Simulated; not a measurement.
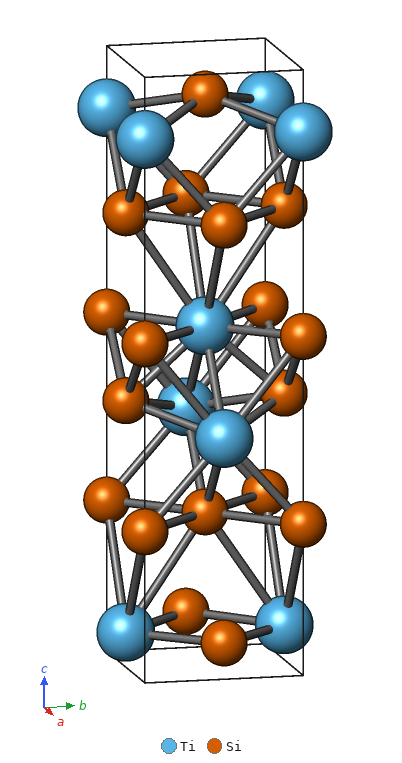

Ball-and-stick drawing of the structure, looking slightly off an axis. The wireframe shows the conventional unit cell.

TiSi$_{2}$, space group Amm2 (No. 38), a = 3.56 Å, b = 3.52 Å, c = 13.35 Å, α = 90.00°, β = 90.00°, γ = 90.00°.

Setup: DFT PBEsol, scalar-relativistic, plane waves, PAW; a plane-wave cutoff of 420 eV, k-points about 0.13 Å⁻¹ apart, Gaussian smearing of 0.15 eV, no spin polarisation.

What is the band gap, if any?

Answer. No gap: in this calculation bands cross the Fermi level.

State the hydrostatic pressure.

Answer. The computed pressure is 8.0 GPa (compressed: it would expand). The stress isn't hydrostatic: its largest component is 14.0 GPa in size.

The cell started as a structure listed in the Materials Project. The cell was then strained or its atoms displaced on purpose. A calculation with the program used it as input.

At this level of theory the run's own cell isn't at rest (compressed, at 8 GPa and forces up to 6.2 eV/Å), so its distances can differ from those at equilibrium, the more so the softer the solid.

Timing: the PBEsol single point behind this (6 atoms in its input) took 22 s of wall time on 2 threads of Intel Xeon 6975P-C (Granite Rapids), with a peak memory of 1 GiB. Command: `dft run input.yaml --threads 2 --pin off --max-ram 5120MiB --backend cpu --events-out ev --progress --plain --runs-dir out`. The host was shared with other jobs. The program was a development build.
